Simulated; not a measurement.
Single-point calculation of Mo10H2CO (part 2 of 2)

Mo10H2CO (slab, 28 atoms in the cell); DFT PBE+D3(BJ), scalar-relativistic, plane waves, PAW, no spin polarisation; cutoff 420 eV, 3×3×1 k-mesh, Gaussian smearing of 0.1 eV. The structure derives from an entry of the Crystallography Open Database. It belongs to a series of runs on one base structure; here: the whole at its places in the relaxed adsorbed structure.

**Output, continued**
```
  k-point 1: bands = ["-57.1307", "-57.0586", "-57.0034", "-56.9909", "-56.9744", "-56.9254", "-56.8680", "-56.8654", "-56.8526", "-56.8438", "-56.8391", "-56.8299", "-56.7968", "-56.7152", "-56.7038", "-56.7030", "-56.7011", "-56.6892", "-56.6720", "-56.6502", "-31.8022", "-31.7601", "-31.7448", "-31.6957", "-31.6710", "-31.6657", "-31.5881", "-31.5697", "-31.5366", "-31.5023", "-31.4588", "-31.4310", "-31.3611", "-31.3188", "-31.2784", "-31.2682", "-31.2405", "-31.2339", "-31.2104", "-31.1277",
      "-31.0917", "-31.0520", "-31.0391", "-31.0251", "-30.9952", "-30.9825", "-30.9759", "-30.9572", "-30.9355", "-30.9121", "-30.8853", "-30.8743", "-30.8668", "-30.8438", "-30.8056", "-30.7823", "-30.7540", "-30.7443", "-30.7219", "-30.6713", "-30.6476", "-30.6161", "-30.5966", "-30.5659", "-30.5617", "-30.5472", "-30.5351", "-30.5264", "-30.5077", "-30.4987", "-30.4852", "-30.4764", "-30.4741", "-30.4515", "-30.4444", "-30.4155", "-30.3967", "-30.3707", "-30.3468", "-30.3340",
      "-20.9435", "-18.6500", "-12.2668", "-8.4979", "-6.2249", "-5.2596", "-4.8389", "-3.6778", "-3.1591", "-2.9215", "-1.9423", "-1.3230", "-1.0178", "-0.9029", "-0.7854", "-0.7487", "-0.6185", "-0.4366", "-0.3864", "-0.3774", "-0.3380", "-0.3086", "-0.2874", "0.0860", "0.2830", "0.3145", "0.3682", "0.4910", "0.5344", "0.5649", "0.6121", "0.6767", "0.7508", "0.7941", "0.9064", "1.0255", "1.0284", "1.1502", "1.1763", "1.1866",
      "1.3105", "1.3936", "1.4593", "1.6612", "1.7390", "1.9770", "2.0307", "2.0902", "2.1977", "2.2315", "2.3124", "2.3552", "2.4602", "2.5765", "2.6813", "2.7531", "2.8687", "2.8888", "2.9456", "2.9795", "3.0906", "3.1255", "3.2274", "3.2681", "3.3038", "3.3959", "3.4331", "3.6635", "3.8223", "3.9070", "4.1111", "4.1642", "4.2019", "4.2519", "4.3590", "4.4320", "4.4675", "4.5250", "4.5963", "4.6697",
      "4.8220", "4.8610", "4.9502", "5.0569", "5.0886", "5.1796", "5.2451", "5.2894", "5.3392", "5.4120", "5.4600", "5.5479", "5.5645", "5.5745", "5.6428", "5.7175", "5.8174", "5.8827", "5.9665", "6.0172", "6.1000", "6.1506", "6.2314"]
  k-point 2: bands = ["-57.1308", "-57.0576", "-57.0073", "-56.9873", "-56.9737", "-56.9286", "-56.8701", "-56.8622", "-56.8514", "-56.8428", "-56.8406", "-56.8299", "-56.7927", "-56.7153", "-56.7149", "-56.7048", "-56.7003", "-56.6797", "-56.6723", "-56.6509", "-31.7894", "-31.7806", "-31.7416", "-31.6951", "-31.6713", "-31.6649", "-31.5891", "-31.5693", "-31.5403", "-31.4990", "-31.4556", "-31.4251", "-31.3609", "-31.3168", "-31.2751", "-31.2682", "-31.2409", "-31.2315", "-31.2166", "-31.1225",
      "-31.0957", "-31.0522", "-31.0409", "-31.0262", "-30.9949", "-30.9860", "-30.9786", "-30.9548", "-30.9319", "-30.9116", "-30.8914", "-30.8755", "-30.8710", "-30.8444", "-30.8057", "-30.7785", "-30.7598", "-30.7470", "-30.7183", "-30.6719", "-30.6478", "-30.6103", "-30.5938", "-30.5664", "-30.5604", "-30.5445", "-30.5363", "-30.5256", "-30.5061", "-30.4995", "-30.4837", "-30.4763", "-30.4711", "-30.4560", "-30.4434", "-30.4147", "-30.3968", "-30.3724", "-30.3503", "-30.3338",
      "-20.9438", "-18.6501", "-12.2529", "-8.5165", "-6.2460", "-5.2934", "-4.8629", "-3.6990", "-3.0919", "-2.9095", "-1.9421", "-1.3241", "-0.9609", "-0.8774", "-0.7759", "-0.7405", "-0.6019", "-0.4355", "-0.3888", "-0.3779", "-0.3448", "-0.2975", "-0.2884", "0.0798", "0.2873", "0.3332", "0.3829", "0.4923", "0.5395", "0.5688", "0.6178", "0.6758", "0.7545", "0.7817", "0.9061", "0.9951", "1.0409", "1.1394", "1.1823", "1.2014",
      "1.3213", "1.3542", "1.4580", "1.6705", "1.7243", "1.9678", "2.0216", "2.0756", "2.2046", "2.2556", "2.2959", "2.3609", "2.4413", "2.5599", "2.6330", "2.7541", "2.8656", "2.9208", "2.9385", "2.9898", "3.0596", "3.1330", "3.1873", "3.2630", "3.3000", "3.3738", "3.4177", "3.6536", "3.8272", "3.9820", "4.1410", "4.1663", "4.2393", "4.3044", "4.3892", "4.4651", "4.4762", "4.5647", "4.6094", "4.6420",
      "4.7868", "4.8608", "4.9409", "5.0444", "5.0958", "5.2182", "5.2390", "5.3295", "5.3715", "5.4145", "5.5250", "5.5418", "5.5488", "5.6084", "5.6739", "5.7159", "5.7897", "5.8400", "5.9471", "5.9780", "6.0522", "6.2033", "6.2218"]
  k-point 4: bands = ["-57.1051", "-57.0453", "-57.0406", "-57.0080", "-56.9647", "-56.9145", "-56.8900", "-56.8656", "-56.8487", "-56.8474", "-56.8379", "-56.8317", "-56.7882", "-56.7042", "-56.7015", "-56.7008", "-56.7002", "-56.6819", "-56.6791", "-56.6581", "-31.7349", "-31.7222", "-31.6816", "-31.6651", "-31.6229", "-31.6185", "-31.5804", "-31.5319", "-31.4926", "-31.4893", "-31.4661", "-31.4553", "-31.3850", "-31.3694", "-31.3291", "-31.3200", "-31.2439", "-31.2271", "-31.2259", "-31.2011",
      "-31.1505", "-31.1334", "-31.0861", "-31.0802", "-31.0118", "-30.9924", "-30.9797", "-30.9732", "-30.9424", "-30.8905", "-30.8833", "-30.8635", "-30.8487", "-30.8403", "-30.8062", "-30.8015", "-30.7370", "-30.6947", "-30.6778", "-30.6510", "-30.6359", "-30.6323", "-30.6200", "-30.5893", "-30.5763", "-30.5295", "-30.5235", "-30.5108", "-30.4886", "-30.4867", "-30.4846", "-30.4819", "-30.4694", "-30.4665", "-30.4265", "-30.4187", "-30.3836", "-30.3680", "-30.3519", "-30.3467",
      "-20.9435", "-18.6499", "-12.2661", "-8.4971", "-6.2244", "-5.2583", "-4.8506", "-3.6667", "-3.1571", "-2.9339", "-1.4531", "-1.3244", "-0.9601", "-0.5068", "-0.4863", "-0.3145", "-0.2512", "-0.2120", "-0.1912", "-0.1779", "-0.1543", "0.0429", "0.1507", "0.1619", "0.4557", "0.4854", "0.4986", "0.5084", "0.5788", "0.7584", "0.7765", "0.7905", "0.9118", "0.9279", "0.9480", "0.9880", "1.1205", "1.1446", "1.2197", "1.2575",
      "1.3157", "1.3258", "1.4168", "1.6392", "1.7174", "1.7387", "1.7751", "1.7940", "1.8914", "1.9690", "1.9832", "2.0447", "2.0952", "2.1105", "2.2331", "2.2543", "2.2797", "2.4446", "2.4596", "2.4744", "2.6667", "3.0359", "3.0746", "3.1062", "3.1633", "3.3128", "3.4015", "3.5245", "3.6642", "3.7032", "3.8335", "3.8995", "3.9447", "4.1391", "4.2525", "4.2560", "4.2992", "4.3380", "4.4010", "4.5780",
      "4.7883", "4.9302", "5.0185", "5.0712", "5.1123", "5.1293", "5.2416", "5.3018", "5.3253", "5.3791", "5.5066", "5.5503", "5.5660", "5.6277", "5.7228", "5.7472", "5.8275", "5.9850", "6.0303", "6.0899", "6.2115", "6.2241", "6.2929"]
```

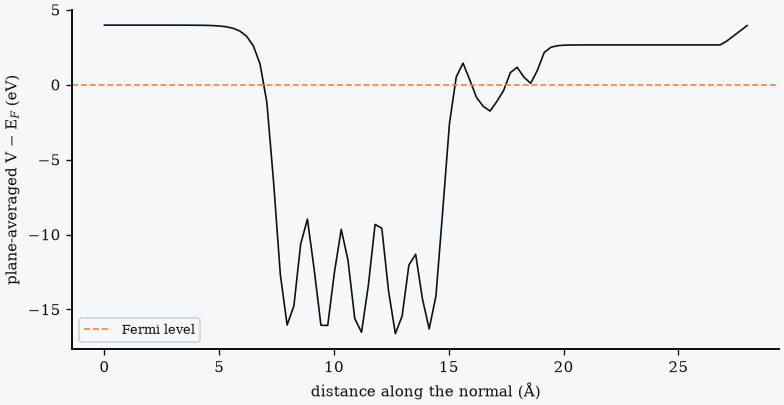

Figure 1. Plane average of the electrostatic potential energy of an electron across the cell, from the Fermi level. The vacuum level lies 2.65 eV above the Fermi level on the upper side and 3.98 eV on the lower.

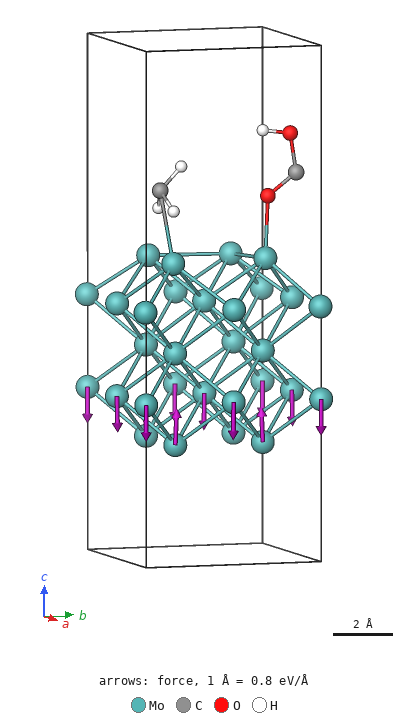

Figure 2. Forces on the atoms as pink arrows (ball-and-stick view of the cell of the calculation, with the vacuum cut short, seen slightly off an axis); the smallest are left out. The largest act on Mo1 (1.07 eV/Å); Mo7 (1.05 eV/Å); Mo2 (1.03 eV/Å); Mo5 (1.02 eV/Å), among others. Atoms are counted from 1 in the order of the input and aren't labelled in the picture. The geometry is not a stationary point of this energy.

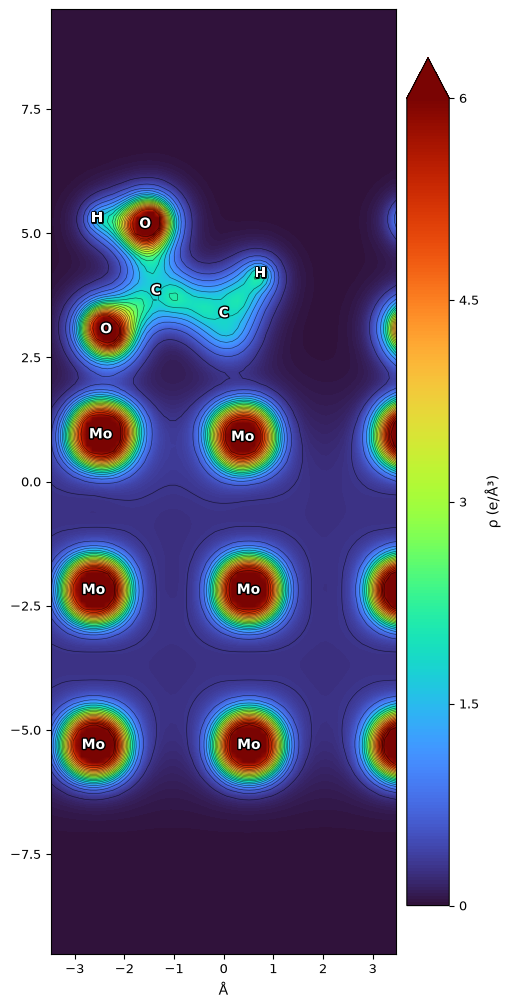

Figure 3. Valence pseudo-density on the (100) plane of the calculation cell, a cut from vacuum to vacuum. The section cuts through Mo, C, O and H sites. O–H (0.98 Å): ρ is about 3.8 e/Å³ halfway. C–H (1.09 Å): the density is about 2 e/Å³ at the midpoint. C–O (1.26 Å): ρ at the midpoint is about 3 e/Å³. C–C (1.44 Å): ρ at the midpoint is about 2 e/Å³. Mo–O (2.12 Å): ρ is about 0.57 e/Å³ halfway. The density dies away to nearly zero in the vacuum. The fields are those of the smooth PAW valence density.

This output came from the following input.

**Input file**
```yaml
crystal:
  lattice:
    - [6.2604336858, 0.0, 0.0]
    - [0.0, 6.2604336858, 0.0]
    - [0.0, 0.0, 28.2857336858]
  atoms:
    - { symbol: Mo, position: [0.25, 0.75, 0.2828280889] }
    - { symbol: Mo, position: [0.25, 0.25, 0.2828280889] }
    - { symbol: Mo, position: [0.75, 0.75, 0.2828280889] }
    - { symbol: Mo, position: [0.75, 0.25, 0.2828280889] }
    - { symbol: Mo, position: [0.5, 0.5, 0.3381601668] }
    - { symbol: Mo, position: [0.5, 0.0, 0.3381601668] }
    - { symbol: Mo, position: [0.0, 0.5, 0.3381601668] }
    - { symbol: Mo, position: [0.0, 0.0, 0.3381601668] }
    - { symbol: Mo, position: [0.7503569656, 0.2488127863, 0.3932387619] }
    - { symbol: Mo, position: [0.74926232, 0.7506147368, 0.3931734674] }
    - { symbol: Mo, position: [0.2495960064, 0.2500345773, 0.3928966388] }
    - { symbol: Mo, position: [0.2505345833, 0.7502561593, 0.3928574472] }
    - { symbol: Mo, position: [0.0005672534, -0.004275611, 0.4500077714] }
    - { symbol: Mo, position: [-0.0027803545, 0.5038581061, 0.4494527439] }
    - { symbol: Mo, position: [0.497616255, 0.0020488607, 0.449922089] }
    - { symbol: Mo, position: [0.5022495662, 0.4981170893, 0.4495501611] }
    - { symbol: Mo, position: [0.273974568, 0.7262572053, 0.499862351] }
    - { symbol: Mo, position: [0.2230571508, 0.2718505203, 0.4999008214] }
    - { symbol: Mo, position: [0.7247476621, 0.7733007541, 0.5039182103] }
    - { symbol: Mo, position: [0.7739609186, 0.2301616093, 0.5021117944] }
    - { symbol: C, position: [0.7382582203, 0.1676869192, 0.5901476254] }
    - { symbol: C, position: [0.7244536044, -0.0506169014, 0.6062576949] }
    - { symbol: O, position: [0.7241773698, -0.0842498957, 0.6537447864] }
    - { symbol: O, position: [0.7176051018, -0.2098670991, 0.5788197668] }
    - { symbol: H, position: [0.5959519926, 0.2050287239, 0.5658317954] }
    - { symbol: H, position: [0.7407454635, 0.2867627995, 0.6183647534] }
    - { symbol: H, position: [0.8970481359, 0.1911214834, 0.5682996094] }
    - { symbol: H, position: [0.7167264694, -0.2387544372, 0.6581064829] }
basis:
  ecutwfc: 420
kpoints:
  mp_grid: { grid: [3, 3, 1] }
hamiltonian:
  xc: pbe
  dispersion: d3bj
scf:
  occupations: { method: gaussian, width: 0.1 }
output:
  forces: true
  eigenvalues: true
  write_density: true
  volumetric_format: npy
efield:
  axis: 3
  dipole_correction: true
  ramp_width: 0.04
```

Command:
```bash
dft run input.yaml --threads 4 --pin off --max-ram 10240MiB --backend cpu --events-out ev --progress --plain --runs-dir out
```

**Key numbers**

- outcome: converged
- electrons treated: 304
- free energy: −100815.5556 eV
- work function, top face: 2.65 eV
- work function, bottom face: 3.98 eV
- Fermi energy: 4.098 eV
- gap on the k-point mesh: none (metallic)
- work function (upper face): 2.65 eV
- largest force (length of the vector): 1.068 eV/Å
- hardware: 4 threads of Intel Xeon @ 2.50GHz (Skylake/Cascade Lake), 32 GiB of memory available, shared host
- wall time: 26 s (CPU time 1.7 min)
- peak memory: 3.7 GiB
